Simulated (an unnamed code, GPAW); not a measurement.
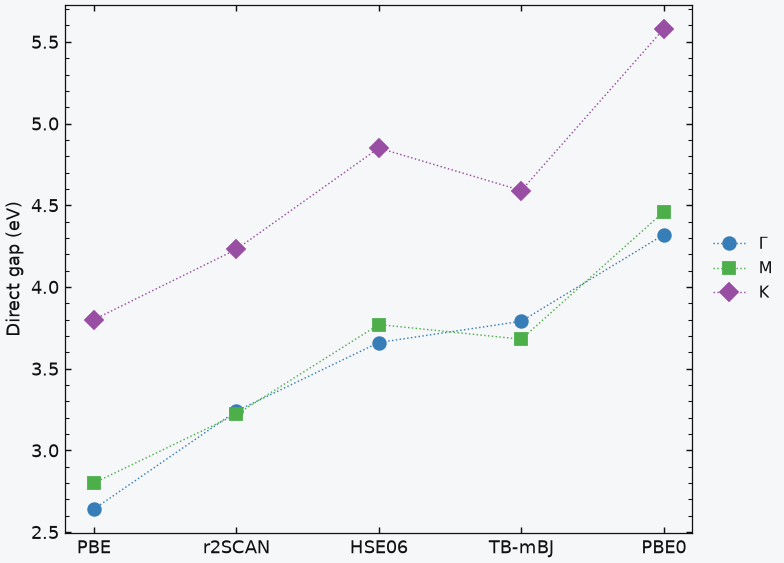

Direct gap at each named k point, by several methods on one cell of CdI2-type CdI₂, space group P-3m1, 3 atoms in the cell; a = 4.244 Å, c = 6.859 Å (hexagonal axes). All runs are without spin-orbit coupling and carry no moments. The smallest gap is indirect or lies off these points.

### How do the methods rank at Γ?

From low to high: PBE 2.64, r2SCAN 3.24, HSE06 3.66, TB-mBJ 3.79, PBE0 4.32 eV. Too close to rank are HSE06 against TB-mBJ (different programs, potentials and cutoffs).

| method | program | Γ (eV) | M (eV) | K (eV) |
| --- | --- | --- | --- | --- |
| PBE | GPAW | 2.64 | 2.80 | 3.80 |
| r2SCAN | GPAW | 3.24 | 3.22 | 4.23 |
| HSE06 | unnamed code | 3.66 | 3.77 | 4.85 |
| TB-mBJ | GPAW | 3.79 | 3.68 | 4.59 |
| PBE0 | unnamed code | 4.32 | 4.46 | 5.58 |

Settings. PBE: GPAW PAW data sets (gpaw-data 1.2.1), 6×6×3 k mesh, 450 eV cutoff, Fermi-Dirac smearing of 0.05 eV (GPAW 26.7.0). r2SCAN: GPAW PAW data sets (gpaw-data 1.2.1), 6×6×3 k mesh, 600 eV cutoff, Fermi-Dirac smearing of 0.05 eV (GPAW). HSE06: unnamed-code PAW, 6×6×4 k mesh, 420 eV cutoff, Fermi-Dirac smearing of 0.05 eV (unnamed code). TB-mBJ: GPAW PAW data sets for LDA (gpaw-data 1.2.1), 6×6×4 k mesh, 600 eV cutoff, Fermi-Dirac smearing of 0.05 eV (GPAW 26.7.0). PBE0: unnamed-code PAW, 6×6×4 k mesh, 420 eV cutoff, Fermi-Dirac smearing of 0.05 eV (unnamed code).

These are five of the 19 methods that were run on this cell. The runs come from different programs and meshes, which adds differences of its own. Spin-orbit coupling is left out, which matters for I. r2SCAN, HSE06, TB-mBJ and PBE0: the PAW data sets were made with another functional. LDA, GGA and most meta-GGA functionals understate gaps. TB-mBJ: this is a model potential built to give gaps, with no total energy. Over all k points computed the smallest gap is 2.43 eV in PBE (mesh alone), 2.85 eV in r2SCAN, 3.36 eV in HSE06 (mesh alone), 3.37 eV in TB-mBJ (mesh alone) and 4.05 eV in PBE0 (mesh alone), and a mesh with an odd division can miss a smaller one.

Wall time of the runs with 3 atoms in the input: PBE0 band structure in the unnamed code, 88 s on one NVIDIA H100 GPU, with 2 threads; HSE06 band structure in the unnamed code, 94 s on one NVIDIA H100 GPU, with 2 threads. Each time covers all that its run computed. The hosts were shared with other jobs. The unnamed code was a development build.
